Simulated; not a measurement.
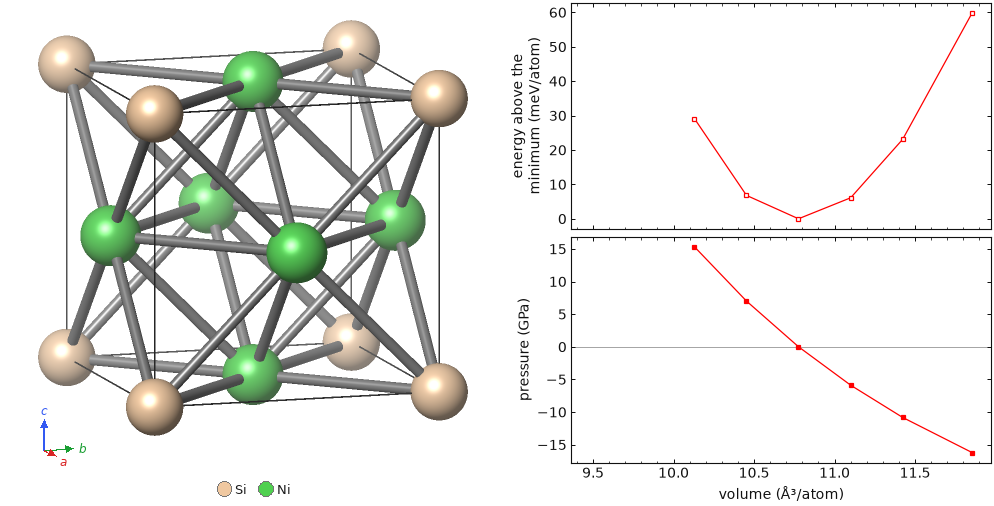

The plot gives the computed energy above the minimum and pressure against volume for SiNi₃, space group Pm-3m (No. 221). The conventional cell is drawn beside the plot.

Cell as given: a = 3.506 Å, b = 3.506 Å, c = 3.506 Å, α = 90.00°, β = 90.00°, γ = 90.00°; 4 atoms.

How it was computed, with an electronic-structure code: third-order Birch-Murnaghan fit to density functional energies at scaled volumes of the given relaxed cell, shape and atoms relaxed at each volume (as far as symmetry leaves them free); energies count from the fitted minimum; plane waves with PAW datasets, Γ-centred k mesh. Level: PBE, no spin polarisation.

| setting | value |
| --- | --- |
| wave cutoff | 420 eV |
| k mesh | 12×12×12 |
| occupations | Gaussian |
| smearing width | 0.1 eV |

The points at volume 9.483 Å³/atom and 9.807 Å³/atom are left out of the plot. What values does the calculation give there?

```json
{"volume (Å³/atom)": "9.483", "energy above the minimum (meV/atom)": "131.9", "pressure (GPa)": "36.94"}
{"volume (Å³/atom)": "9.807", "energy above the minimum (meV/atom)": "69.6", "pressure (GPa)": "25.19"}
```

Limits of the calculation: no spin polarisation, a magnetic state may lie lower.

Wall-clock times with 4 atoms in the input, where recorded: PBE single point (7 runs), 2.7 to 5.9 s each on one thread of Intel Xeon 6975P-C (Granite Rapids); PBE cell relaxation, 18 s on one thread of Intel Xeon Platinum 8581C (Emerald Rapids). This isn't a like-for-like benchmark. The hosts were shared, so the times are rough. The program was a development build.
